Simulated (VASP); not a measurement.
**Na: 7 runs along one coordinate**

System: Na (Im-3m, 1 atom in the cell).
Method: Kohn-Sham DFT of a periodic cell, PBE, VASP PAW PBE potentials, recommended, no spin polarisation (VASP 6.6.1).

The 7 runs differ only in the geometry, by an even scaling of the cell at fixed fractional positions. The structure derives from an entry of the Crystallography Open Database.

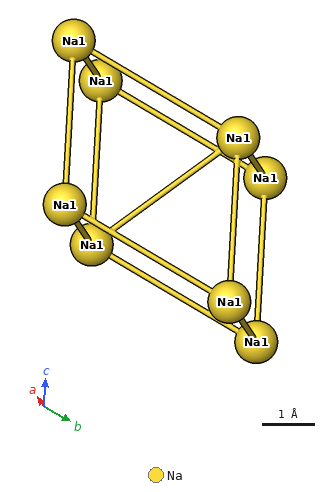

Figure 1. The structure of run 4 (ball-and-stick view of the cell of the calculation, seen at an oblique angle; atoms are numbered from 1 in the order of the input).

### INCAR of run 4
```
SYSTEM = Na
  PREC = Accurate
  ENCUT = 520
  EDIFF = 1E-7
  ISMEAR = -1
  SIGMA = 0.05
  LREAL = .False.
  LASPH = .True.
  NELM = 80
  ALGO = Normal
  ISIF = 2
  LWAVE = .False.
  LCHARG = .False.
  GGA = PE
  NBANDS = 10
```

### KPOINTS of run 4
```
regular mesh
0
Gamma
  9 9 9
  0 0 0
```

### POSCAR of run 4
```
Na
1.0
   -2.1410000000      2.1410000000      2.1410000000
    2.1410000000     -2.1410000000      2.1410000000
    2.1410000000      2.1410000000     -2.1410000000
Na
1
Direct
    0.0000000000      0.0000000000      0.0000000000
```

Command:
```bash
cat potpaw_PBE.64/Na_pv/POTCAR > POTCAR
mpirun -np 1 vasp_std > vasp.out
```

Run 3 has the same physical settings and fractional positions; its lattice vectors (Å) are:
```
  -2.126630    2.126630    2.126630
   2.126630   -2.126630    2.126630
   2.126630    2.126630   -2.126630
```

### Results, with one run withheld

```csv
run,volume per atom (Å³),"free energy per atom, from the lowest run given (meV)",pressure (GPa)
1,36.901,0.00,0.00
2,37.686,0.36,−0.16
3,38.471,?,?
4,39.256,3.24,−0.44
5,40.041,5.64,−0.56
6,40.827,8.59,−0.66
7,41.612,12.02,−0.76
```

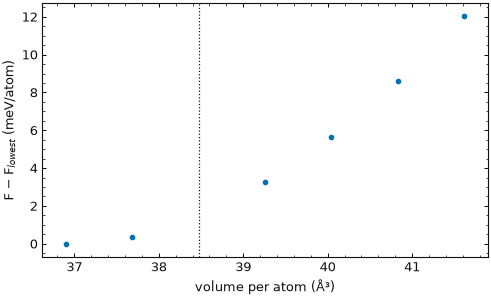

Figure 2. Free energy per atom of the runs given; the dotted line marks run 3.

Fit the runs given and predict run 3.

A cubic polynomial in V^(−2/3) (the Birch–Murnaghan form), fitted to the 6 runs given, misses them by at most 0.01 meV per atom. With x = V^(−2/3) − 0.08647 Å⁻², it reads F = 3.4408 − 1872.7 x + 2.5489e+05 x² − 15343 x³ (meV per atom). At run 3 it gives 1.46 meV per atom, and the run itself gives 1.46. The slope of the fit gives a pressure −dF/dV of −0.30 GPa there, and the run prints −0.31 GPa. The fit has its minimum at 36.948 Å³ per atom, where V d²F/dV² gives 7.98 GPa: the bulk modulus at this level, since symmetry fixes the shape and the positions.

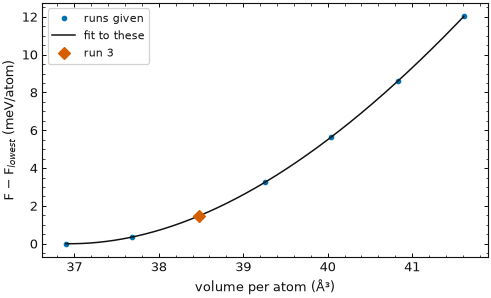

Figure 3. The fit and the withheld run.

### OSZICAR and lines of OUTCAR (run 3)
```
N       E                     dE             d eps       ncg     rms          rms(c)
DAV:   1     0.257421361836E+02    0.25742E+02   -0.38332E+03   700   0.580E+02
DAV:   2    -0.771769468146E+00   -0.26514E+02   -0.26321E+02   714   0.139E+02
DAV:   3    -0.131269554828E+01   -0.54093E+00   -0.54061E+00   910   0.222E+01
DAV:   4    -0.131680488989E+01   -0.41093E-02   -0.41091E-02   782   0.188E+00
DAV:   5    -0.131686985931E+01   -0.64969E-04   -0.64969E-04   834   0.242E-01    0.203E-01
DAV:   6    -0.131656081660E+01    0.30904E-03   -0.49265E-04   814   0.265E-01    0.137E-01
DAV:   7    -0.131634931778E+01    0.21150E-03   -0.10021E-03   804   0.314E-01    0.158E-02
DAV:   8    -0.131634166015E+01    0.76576E-05   -0.46146E-05   900   0.111E-01    0.232E-03
DAV:   9    -0.131634195621E+01   -0.29606E-06   -0.24381E-07   838   0.529E-03    0.105E-03
DAV:  10    -0.131634196987E+01   -0.13659E-07   -0.56394E-08   778   0.240E-03
   1 F= -.13163420E+01 E0= -.13147175E+01  d E =-.324895E-02
[... from OUTCAR:]
  free energy    TOTEN  =        -1.31634197 eV
  energy without entropy =       -1.31309302  energy(sigma->0) =       -1.31471749
 E-fermi :   0.2120     XC(G=0):  -6.4065     alpha+bet : -4.5344
  free  energy   TOTEN  =        -1.3163419699 eV
  energy  without entropy=       -1.3130930191  energy(sigma->0) =       -1.31471749
```

Wall time of the runs: PBE equation of state (6 runs), 12 to 16 s each; PBE single point, 19 s. They ran on one MPI rank of AMD EPYC 7R43 (Zen 3). The times give a sense of scale, and aren't a controlled comparison. The hosts were shared with other jobs.
